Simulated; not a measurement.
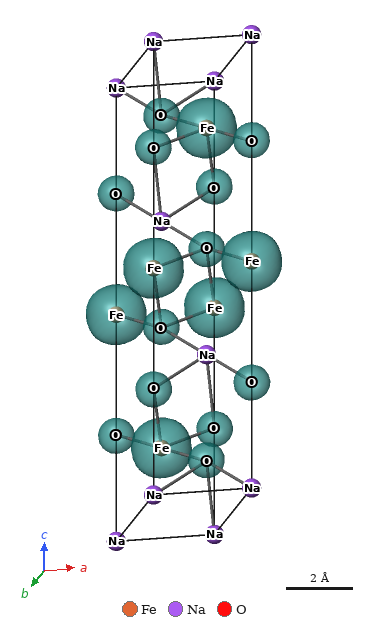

NaFeO2. Isosurface of the magnetisation density (up minus down) at +0.15 e/Å³ (teal), seen at an oblique angle. Sticks mark near contacts.

Space group R-3m; a structure from a database of computed crystals, not necessarily the ambient phase; not relaxed (largest force 0.4 eV/Å); computed pressure about −4 GPa in this cell; spin-polarised.

Level of theory: Kohn-Sham DFT of a periodic cell, PBEsol0, built-in PAW.

Core electrons are frozen (PAW), and the valence fields are smoothed inside the atomic spheres.

Which atoms carry the moments, and with what signs?

The spin density sits on Fe: +4.1 μB (×3) in one cell of 12 atoms, with smaller moments on other sites: O (up to +0.32 μB): parallel moments, as they must be, since the calculation's own cell holds one magnetic site. The cell of the calculation (4 atoms) carries 5.0 μB of net spin moment.

Run time: the PBEsol0 band structure behind this (4 atoms in its input) took 5.1 min of wall time on 2 threads of Intel Xeon Platinum 8488C (Sapphire Rapids), with a peak memory of 1.4 GiB. The host was shared, and the program was a development build.
